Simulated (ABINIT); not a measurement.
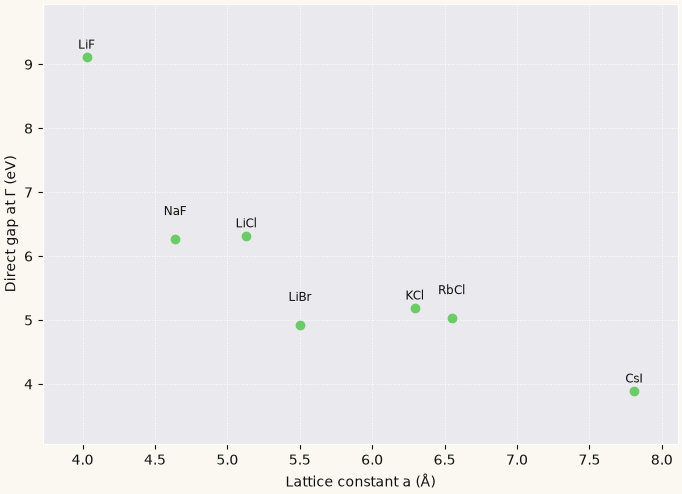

Direct gap at Γ, for seven rocksalt crystals against the lattice constant, each in its database cell. All by ABINIT with PBE, without spin-orbit coupling, no moments; potentials: PseudoDojo NC SR PBE v0.4.1 standard (LiF and KCl); JTH PAW PBE v2.0 (NaF, LiCl, LiBr, RbCl and CsI).

Question: Does the value at Γ follow the lattice constant?

Answer: Loosely: it tends to fall by about 1.1 eV per Å (correlation −0.87). More than one element changes from compound to compound, so size isn't the only cause. The lowest value is 3.89 eV (CsI) and the highest 9.11 eV (LiF).

```
compound  a (Å)    k mesh  Γ (eV)
     LiF  4.028     8×8×8    9.11
     NaF  4.640  10×10×10    6.27
    LiCl  5.130  12×12×12    6.32
    LiBr  5.501     8×8×8    4.93
     KCl  6.293     5×5×5    5.19
    RbCl  6.548     5×5×5    5.04
     CsI  7.810     6×6×6    3.89
```

LDA, GGA and most meta-GGA functionals understate gaps. Spin-orbit coupling is left out, which matters for Cs, I and Br. The usual form of CsI is CsCl-type. The cells aren't all at rest for this functional, so they lie at different pressures.

Time and hardware: 7 timed runs behind this (PBE single point; inputs of 2 atoms) needed 5.5 to 31 s of wall time each (median 12 s), on one thread of various AMD EPYC, Arm Neoverse and Intel Xeon processors. Launch command: `abinit run.abi > log 2>&1`. The hosts were shared with other jobs, which can slow a run.
